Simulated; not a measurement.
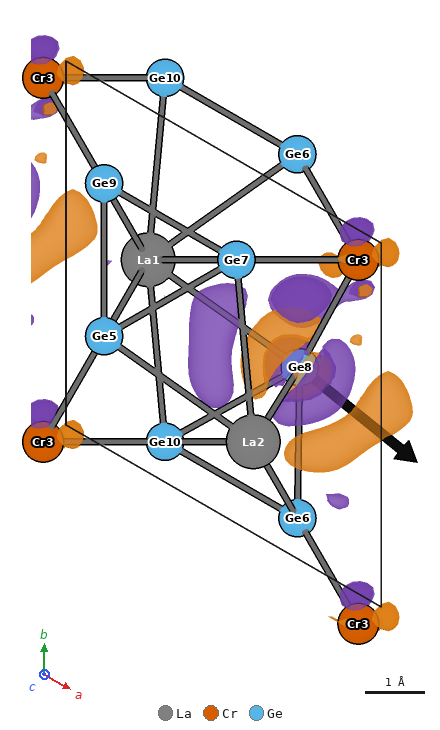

LaCrGe$_{3}$. Ge8 was moved by 0.05 Å roughly along [1 0 0] in the axes of the cell drawn (arrow, not to scale). Change of the density less the rigid motion of the neutral atom's own density: orange surfaces at +0.0015 and purple ones at −0.0015 e/Å³, in the cell of the calculation (origin moved) seen along the c axis.

Space group P6_3/mmc; spin-polarised. Net moment 2.7 μB in the 10-atom cell of the calculation; other magnetic orders weren't tried. Not relaxed before the move (largest force component 0.3 eV/Å).

Method: DFT PBE, scalar-relativistic, plane waves, PAW.

In a PAW calculation such maps are meaningful between the atoms, not at the nuclei.

```cif
data_structure
_symmetry_space_group_name_H-M 'P 1'
_symmetry_Int_Tables_number 1
_cell_length_a 6.2004
_cell_length_b 6.2004
_cell_length_c 5.7660
_cell_angle_alpha 90.000
_cell_angle_beta 90.000
_cell_angle_gamma 120.000
_cell_volume 191.98
loop_
_atom_site_label
_atom_site_type_symbol
_atom_site_fract_x
_atom_site_fract_y
_atom_site_fract_z
_atom_site_occupancy
La1 La 0.33333 0.66667 0.75000 1
La2 La 0.66667 0.33333 0.25000 1
Cr1 Cr 0.00000 0.00000 0.00000 1
Cr2 Cr 0.00000 0.00000 0.50000 1
Ge1 Ge 0.19335 0.38670 0.25000 1
Ge2 Ge 0.80665 0.19335 0.75000 1
Ge3 Ge 0.61330 0.80665 0.25000 1
Ge4 Ge 0.81386 0.61184 0.75060 1
Ge5 Ge 0.19335 0.80665 0.25000 1
Ge6 Ge 0.38670 0.19335 0.75000 1
```

**Describe the electronic response.**

About 0.03 e is rearranged in the cell. Outside the cores the largest gain lies at the edge of the masked core of Ge, and the largest loss lies there too, on other sides.

**How much does the computed force on the atom change?**

The force on it changes by 0.36 eV/Å along the move, against it: a stiffness of about 7.2 eV/Å² for this sublattice shift.

Run times: 11 min (moved atom) and 2.1 min (base cell), on 2 threads of Arm Neoverse V1, with other jobs on the host.
